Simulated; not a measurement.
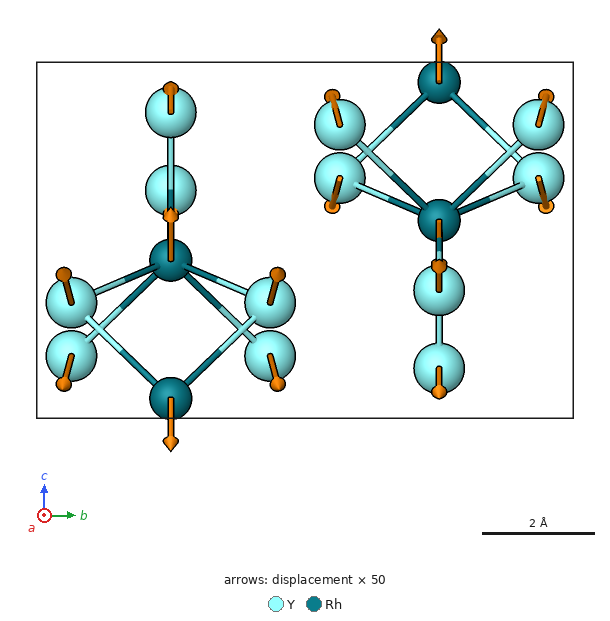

This is a relaxation of solid Y3Rh (built on the database_62 type). The starting structure is drawn; orange arrows show the displacements (the part carried along by the change of the cell is left out), 50 times their true length.

A ball-and-stick model of the cell of the calculation, seen along the a axis.

Case: structure listed in a database for this formula (Pnma, No. 62).

Method: DFT PBE, scalar-relativistic, plane waves, PAW. (plane-wave cutoff 420 eV; k-point mesh 6 × 4 × 6; occupations gaussian; smearing width 0.1 eV; no spin polarisation; cell and atoms relaxed; force threshold 0.01 eV/Å; at most 80 steps)

> What did the optimiser do to the structure, and how much energy did it gain?

The energy falls by 17.6 meV per cell of the calculation in 5 accepted moves (6 points after the start). The largest force component goes from 0.098 to 0.0017 eV/Å. The pressure goes from 0.00 to −0.01 GPa. At 1 point the geometry stayed and the basis and grid were re-selected for the new cell (energy shift of 0.2 meV per cell of the calculation at most each time). The largest moves relative to the cell, 0.031 Å, are those of Y atoms. By element the largest moves are Y 0.031 Å, Rh 0.024 Å. The volume changes by −0.4 %, with a 7.155 → 7.185 Å (+0.4 %), b 9.594 → 9.532 Å (−0.6 %), c 6.360 → 6.352 Å (−0.1 %). Near-neighbour distances that change, for instance: Y–Y 3.551 → 3.576 Å, Y–Y 3.591 → 3.566 Å, Rh–Y 2.748 → 2.770 Å, Rh–Y 2.874 → 2.854 Å. The space group stays Pnma (No. 62).

The PBE cell relaxation behind this (16 atoms in its input) took 14 min of wall time on one thread of AMD EPYC 7R43 (Zen 3), with a peak memory of 1.9 GiB. Command: `dft run input.yaml --threads 1 --pin off --max-ram 2560MiB --backend cpu --events-out ev --progress --plain --runs-dir out`. The host was shared with other jobs. The program was a development build.
